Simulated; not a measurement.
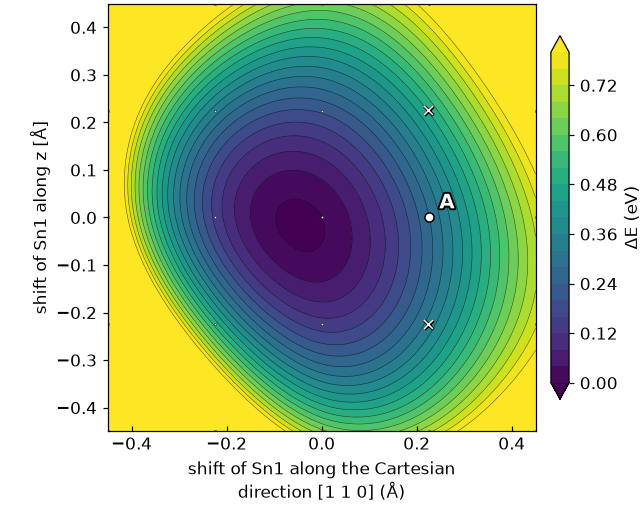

SnO (Pmn2_1, No. 31; 4 atoms in the cell). 
- Atom Sn1 is moved over a plane while all other atoms and the cell stay fixed (its periodic images move with it) (x along [1 0 0], y along [0 1 0], z along [0 0 1] of the conventional cell).
- First axis: shift of Sn1 along the Cartesian direction [1 1 0]. Second axis: shift of Sn1 along z.
- Grid: 5 × 5 points. At 2 points there is no value.
- Points are written as (first, second).
- Energies are in eV per cell, from the lowest grid point.
- The reference cell is the one listed in the database, not relaxed at this level.
- Computed with DFT LDA, scalar-relativistic, plane waves, PAW. Settings: cutoff 420 eV, k-mesh 8×6×6 in the order of the run's cell vectors, gaussian smearing 0.05 eV, no spin polarisation.

The picture shows filled contours, crosses at grid points without a value, dots at the grid points, one colour for all values above the top of the scale, the point A. Between grid points the surface is interpolated.

Question: Which way does the force act at A, and how strong is it?

Answer: A, at (0.225 Å, 0.000 Å), is not a stationary point. The computed force is 1.8 eV/Å in the plane, pointing left in the picture (components −1.8 and −0.4 eV/Å).
